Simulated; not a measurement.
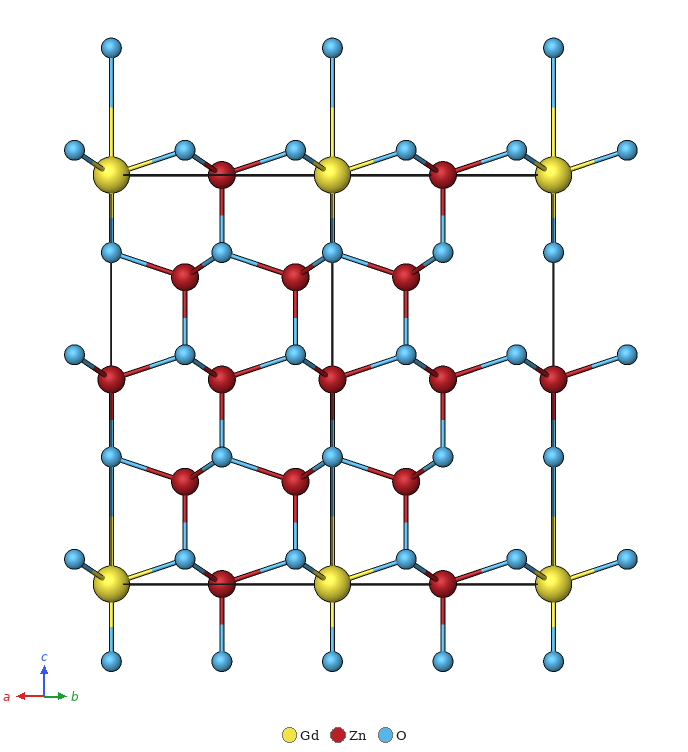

Crystal structure, ball-and-stick style, seen along [110]. Lines trace the edges of the cell (the run's own, in a reduced setting). A few atoms beyond the faces are included.

Cell dimensions are a = 6.499 Å, b = 8.597 Å, c = 10.411 Å, α = 90.00°, β = 90.00°, γ = 100.89°.

The composition is GdZn$_{23}$O$_{24}$.

Question: What lies around Zn?

Answer: Each Zn has four O in a tetrahedral arrangement at about 2.0 Å.

Question: How do the bonded atoms link up through the crystal?

Answer: The bonds build a three-dimensional framework.

The structure was taken from a measured structure from the Crystallography Open Database, repeated into a supercell with a point defect put in. Earlier steps of the study, as a rule a relaxation of our own, may have changed the cell and positions, so they can lie some per cent off the listed ones. The program was used for an electronic-structure calculation on it.

At this level of theory the run's own cell isn't at rest (compressed, at 9 GPa and force components up to 4.0 eV/Å), so its distances can differ from those at equilibrium, the more so the softer the solid.

Time and hardware: the run behind this (48 atoms in its input) took 4 min of wall time on 4 threads of Arm Neoverse V1, with a peak memory of 4 GiB. The command was `dft run input.yaml --threads 4 --pin off --max-ram 10240MiB --backend cpu --events-out ev --progress --plain --runs-dir out`. The host was shared with other jobs. The program was a development build.
